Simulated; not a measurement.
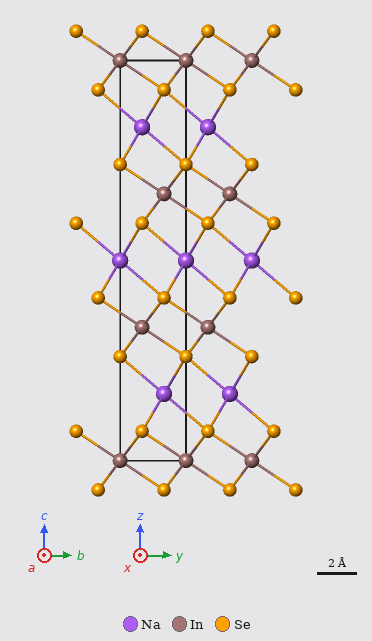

A scan of solid NaInSe2 (R-3m): the ratio of the cell's length along z to its lengths across, counted as 1 for the reference, is changed at fixed volume (a c/a path), with the atoms kept at their fractional coordinates. x, y and z are the Cartesian axes of the input. The picture shows the reference cell. A ball-and-stick model of the conventional cell (3 times the calculation's cell), repeated 2 × 2 × 1 with one cell outlined, seen along the a axis. Lengths and directions refer to the drawn axes.

Computed with DFT PBE, scalar-relativistic, plane waves, PAW. (plane-wave cutoff 420 eV; k-point mesh 9 × 9 × 9; occupations gaussian; smearing width 0.05 eV; no spin polarisation). Energies (free energies at the smearing named) are counted from the cell as listed in its source, which wasn't relaxed.

```
CELL_PARAMETERS angstrom
1.98600 1.14662 6.96333
-1.98600 1.14662 6.96333
0.00000 -2.29324 6.96333
ATOMIC_POSITIONS crystal
Na 0.50000 0.50000 0.50000
In 0.00000 0.00000 0.00000
Se 0.26000 0.26000 0.26000
Se 0.74000 0.74000 0.74000
```

Question: Give the energy at each point (the relative ratio: 0.85, 0.92, 0.96, 1.00, 1.10, 1.20).

Answer:
| axial ratio over its reference value | E − E(ref) (meV/atom) |
| --- | --- |
| 0.85 | 54.9 |
| 0.92 | 15.4 |
| 0.96 | 3.5 |
| 1.00 | 0.0 |
| 1.10 | 29.3 |
| 1.20 | 112.1 |

Of the computed points the lowest is at the relative ratio 1.00, 0.0 meV/atom. At the ends of the scan the energy is 54.9 meV/atom (0.85) and 112.1 meV/atom (1.20). The unrelaxed reference is under a pressure of 2.6 GPa. The distortion keeps the space group R-3m. At the relative ratio 1.20 the cell of the drawing goes a 3.972 → 3.738 Å, b 3.972 → 3.738 Å, c 20.890 → 23.590 Å.

The computed profile:

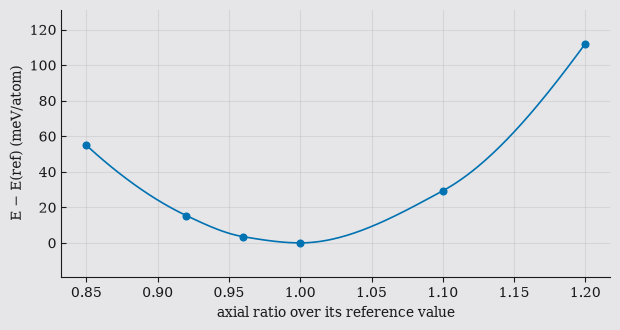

Run times: 5 of the runs behind this (PBE single point; inputs of 4 atoms) took 13 to 15 s of wall time each (median 14 s), on one thread (processor not recorded). The program was a development build.
